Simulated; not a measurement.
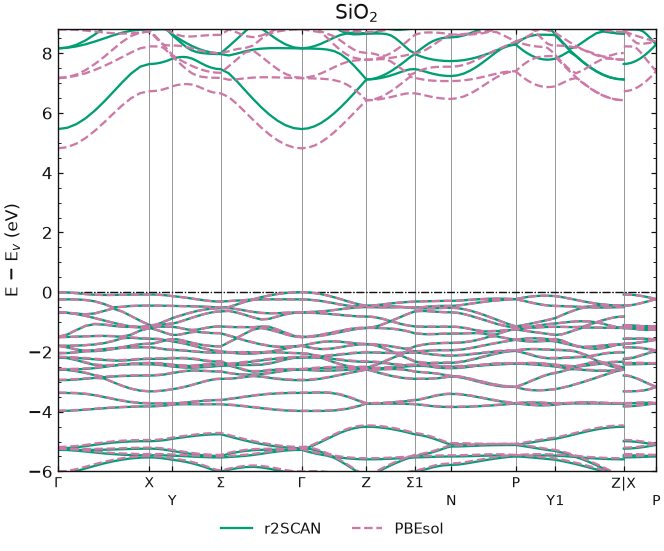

Band structures of SiO₂, space group I4_122, 12 atoms in the primitive cell (a = 5.676 Å, c = 11.320 Å (tetragonal axes)), by two methods on the same cell. Each is counted from its own valence-band top.

How do the methods compare?

Answer. r2SCAN gives a gap of 5.46 eV along the path and PBEsol gives a gap of 4.82 eV along the path. Over the top 3 filled bands the two differ by under 0.01 eV on average.

Settings. r2SCAN: built-in PAW, no spin polarisation, no spin-orbit coupling, 7×7×7 k mesh, 500 eV cutoff, Fermi-Dirac smearing of 0.05 eV. PBEsol: built-in PAW, no spin polarisation, no spin-orbit coupling, 7×7×7 k mesh, 420 eV cutoff, Fermi-Dirac smearing of 0.05 eV.

In reduced coordinates of the cell that was run, X is (0, 0, 0.5), Y is (−0.126, 0.126, 0.5), Σ is (−0.313, 0.313, 0.313), Z is (0.5, 0.5, −0.5), Σ1 is (0.313, 0.687, −0.313), N is (0, 0.5, 0), P is (0.25, 0.25, 0.25) and Y1 is (0.5, 0.5, −0.126). Bands are joined in order of energy. The cell is at −2 GPa in PBEsol and −4 GPa in r2SCAN. The PAW data sets were made with another functional. LDA, GGA and most meta-GGA functionals understate gaps. The usual form of SiO2 is α-quartz.

Wall-clock times with 12 atoms in the input: PBEsol band structure, 33 s; r2SCAN band structure, 62 s. They ran on 4 threads of Arm Neoverse V2. Launch command: `dft run input.yaml --threads 4 --pin off --max-ram 11264MiB --backend cpu --events-out ev --progress --plain --runs-dir out`. This isn't a like-for-like benchmark. The hosts were shared, so the times are rough. The program was a development build.
